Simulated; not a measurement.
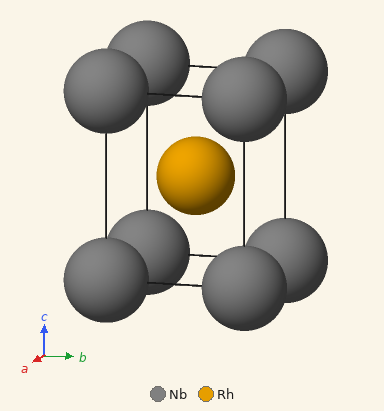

The image is a spheres-only drawing of a crystal, viewed slightly off an axis. The wireframe shows the conventional unit cell.

**What is the formula unit?**

NbRh. The cell holds 1 Nb, 1 Rh, counting shared atoms by their share.

**State the lattice type.**

Primitive tetragonal.

**Space group?**

P4/mmm (No. 123), with Nb on 1a and Rh on 1d.

**Which textbook structure type do you recognise?**

CuAu (L1₀) type.

The cell started as a structure as deposited in the Crystallography Open Database. Earlier steps of the study may have refined or changed the cell and positions. It was run through an electronic-structure code as a DFT input.

At this level of theory the cell isn't at rest (compressed, at 8 GPa), so its distances can differ from those at equilibrium, the more so the softer the solid.

Cost: the PBE single point behind this (2 atoms in its input) took 2.4 s of wall time on one thread of AMD EPYC 7R43 (Zen 3), with a peak memory of 0.34 GiB. The host was shared, so the time is rough. The program was a development build.
